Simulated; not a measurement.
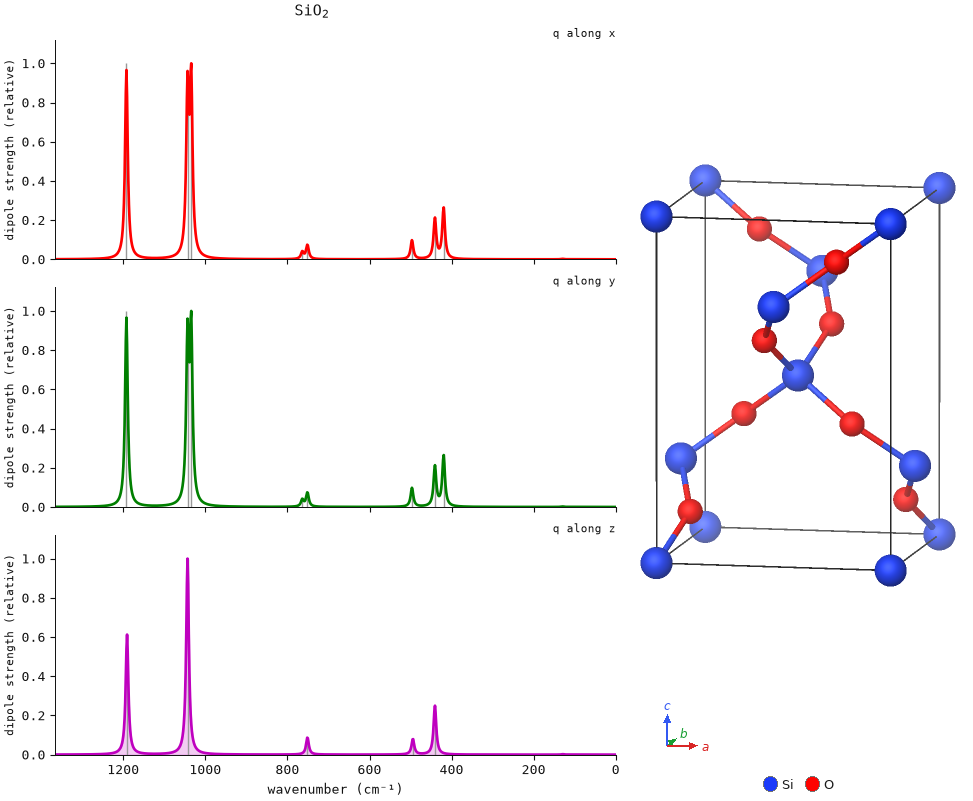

The plot gives the computed polar optical modes, transverse and longitudinal, for each direction of approach to the zone centre for SiO₂, space group I-42d (No. 122). Lines are broadened by Lorentzians of 7.8 cm⁻¹ full width; each panel is scaled to its strongest line. The conventional cell is drawn beside the plot.

The given structure:
```cif
data_structure
_symmetry_space_group_name_H-M 'P 1'
_symmetry_Int_Tables_number 1
_cell_length_a 5.1236
_cell_length_b 5.1236
_cell_length_c 5.1236
_cell_angle_alpha 121.207
_cell_angle_beta 121.207
_cell_angle_gamma 87.921
_cell_volume 93.30
loop_
_atom_site_label
_atom_site_type_symbol
_atom_site_fract_x
_atom_site_fract_y
_atom_site_fract_z
_atom_site_occupancy
Si1 Si 0.00000 0.00000 0.00000 1
Si2 Si 0.75000 0.25000 0.50000 1
O1 O 0.96665 0.62500 0.84165 1
O2 O 0.37500 0.21665 0.34165 1
O3 O 0.78335 0.12500 0.15835 1
O4 O 0.87500 0.03335 0.65835 1
```

How it was computed, with an electronic-structure code: optical phonons of an insulator on the approach to the zone centre along x, y and z with the field of polar modes, imaginary frequencies are negative; plane waves with PAW datasets. Level: PBE, no spin polarisation.

wave cutoff 420 eV; k mesh 6×6×6; occupations fixed; pressure 0 GPa.

Where do the polar lines stronger than 2 % of the strongest lie for each direction?

Answer. Along x the polar lines lie at 419.4, 440.6, 496.5, 751.2, 763.7, 1034.5, 1043.4, 1192.3 cm⁻¹; along y the polar lines lie at 419.4, 440.6, 496.5, 751.2, 763.7, 1034.5, 1043.4, 1192.3 cm⁻¹; along z the polar lines lie at 440.6, 494.3, 751.2, 1043.4, 1190.8 cm⁻¹.

Time and hardware: a run of the PBE phonon calculation behind this took 80 s of wall time on 2 threads of AMD EPYC 7B13 (Zen 3), with a peak memory of 1.2 GiB. Command: `dft run input.yaml --threads 2 --pin off --max-ram 7168MiB --backend cpu --events-out ev --progress --plain --runs-dir out`. The host was shared, and the program was a development build.
